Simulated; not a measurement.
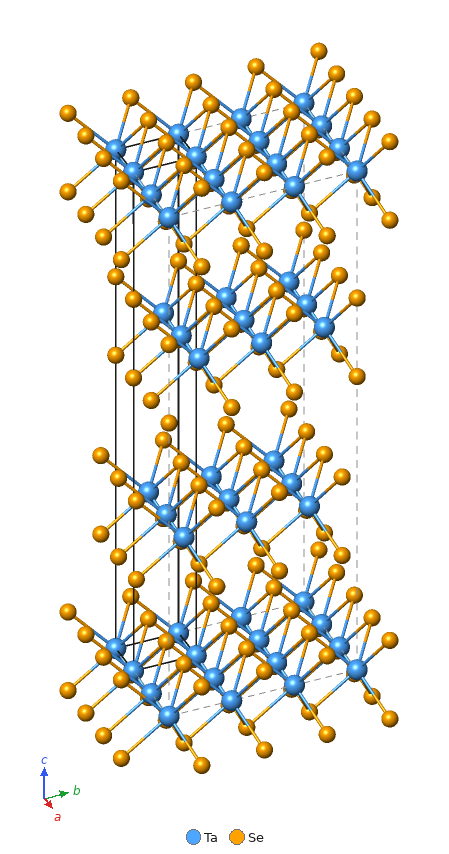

The crystal in a ball-and-stick representation, seen slightly off an axis. A block of 3×3×1 cells is shown, with one conventional unit cell in solid outline. Some atoms of the next cells are drawn as well.

The bonds drawn are Se–Ta up to 3.29 Å (cut-off distances).

The composition is TaSe2.

> Give the coordination environment of Ta.

Six Se in a trigonal prismatic arrangement. Not all metal-metal contacts are counted.

> How many neighbours does Se have, and of what kind?

Each Se has three Ta in a trigonal pyramidal arrangement.

> What extended units do the bonds make?

The bonds build TaSe2 layers parallel to (001).

The structure was taken from a structure listed in the Materials Project. The picture shows the end point of a geometry optimisation with the program, DFT PBE, scalar-relativistic, plane waves, PAW.

The PBE cell relaxation behind this (3 atoms in its input) took 18 min of wall time on one thread of Arm Neoverse V2, with a peak memory of 1.2 GiB. The host was shared with other jobs. The program was a development build.
